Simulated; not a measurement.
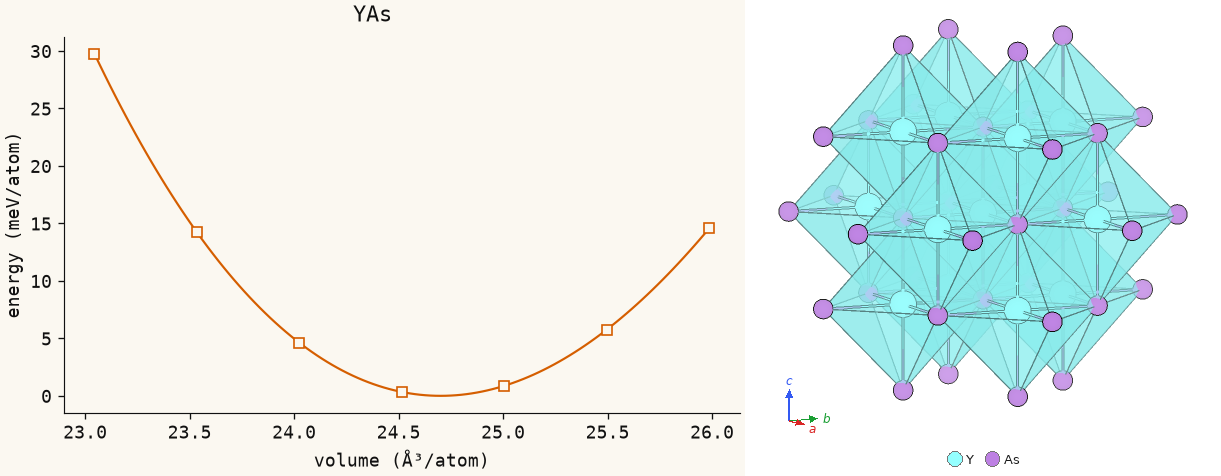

The plot gives the computed energy against volume for YAs, space group Fm-3m (No. 225). The conventional cell is drawn beside the plot.

Starting cell:
```
Y As
1.0
     0.00000    2.90500    2.90500
     2.90500    0.00000    2.90500
     2.90500    2.90500    0.00000
Y As
1 1
Cartesian
  2.9050 2.9050 2.9050
  0.0000 0.0000 0.0000
```

How it was computed, with an electronic-structure code: all-electron LAPW DFT, no spin polarisation; energies at scaled volumes of the given cell, shape and fractions fixed, counted from the fit's minimum, third-order Birch-Murnaghan fit. Level: PBE.

k mesh 8×8×8; occupations Fermi–Dirac; smearing width 0.05 eV; potentials all electron LAPW, scalar relativistic; program settings basis error eV/atom 0.0005.

This calculation gives: equilibrium volume 24.70 Å³/atom and bulk modulus 76.2 GPa.

Now As is replaced by Te on all its sites, which gives YTe in the same structure. Predict the effect.

The equilibrium volume rises from 24.70 to 29.37 Å³/atom (+19 %) and the bulk modulus falls from 76.2 to 61.9 GPa (−19 %).

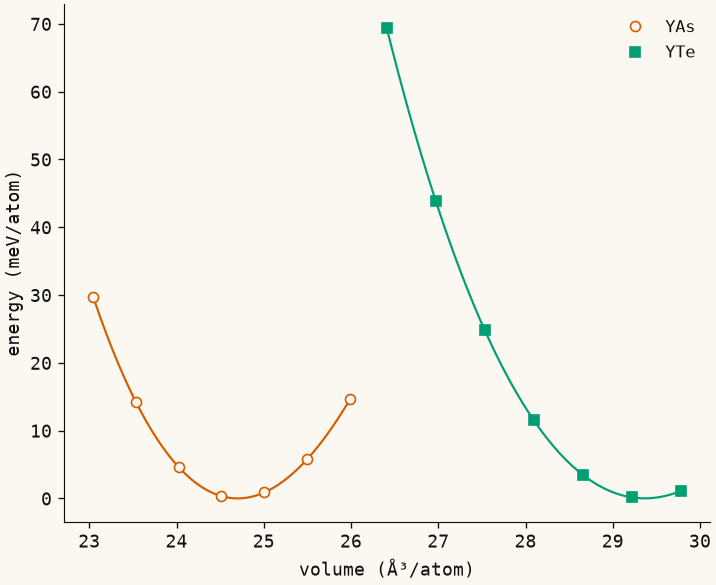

The two results together.

V0 and the bulk modulus come from third-order Birch–Murnaghan fits.

Of two timed runs behind this (PBE equation of state; inputs of 2 atoms), the shorter needed 54 s of wall time and the longer 71 s, on one thread of Arm Neoverse V1 or Intel Xeon Platinum 8488C (Sapphire Rapids). The hosts were shared, so the times are rough. The program was a development build.
